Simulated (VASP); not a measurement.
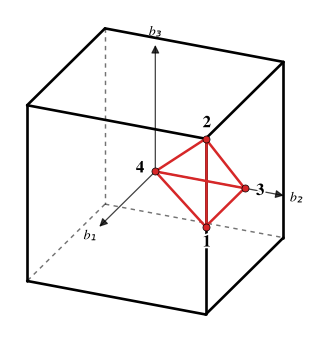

The first Brillouin zone of a simple cubic lattice (cP; extended symbol cP2) is drawn with its special points numbered. Crystal: Ti3InC, coordinates from a relaxation with VASP, VASP Kohn-Sham DFT of a periodic cell, LAK, VASP PAW PBE potentials, recommended. The drawing is computed from the coordinates (standard cell, symmetry found to 0.002 Å).

a = 4.282 Å, b = 4.282 Å, c = 4.282 Å, α = 90.00°, β = 90.00°, γ = 90.00°.

Labels and path follow the convention of Hinuma et al. (2017), as computed by seekpath; the arrows show the directions of the reciprocal primitive vectors b₁, b₂, b₃, in which coordinates are given.

Question: Which special point is each number?

Answer:
| no. | label | coordinates |
| --- | --- | --- |
| 1 | M | (1/2, 1/2, 0) |
| 2 | R | (1/2, 1/2, 1/2) |
| 3 | X | (0, 1/2, 0) |
| 4 | Γ | (0, 0, 0) |

Cost: the LAK cell relaxation behind this (5 atoms in its input) took 9.4 min (wall time) on one MPI rank of Intel Xeon 6975P-C (Granite Rapids). Launch command: `mpirun -np 1 vasp_std > vasp.out`. The host was shared with other jobs.
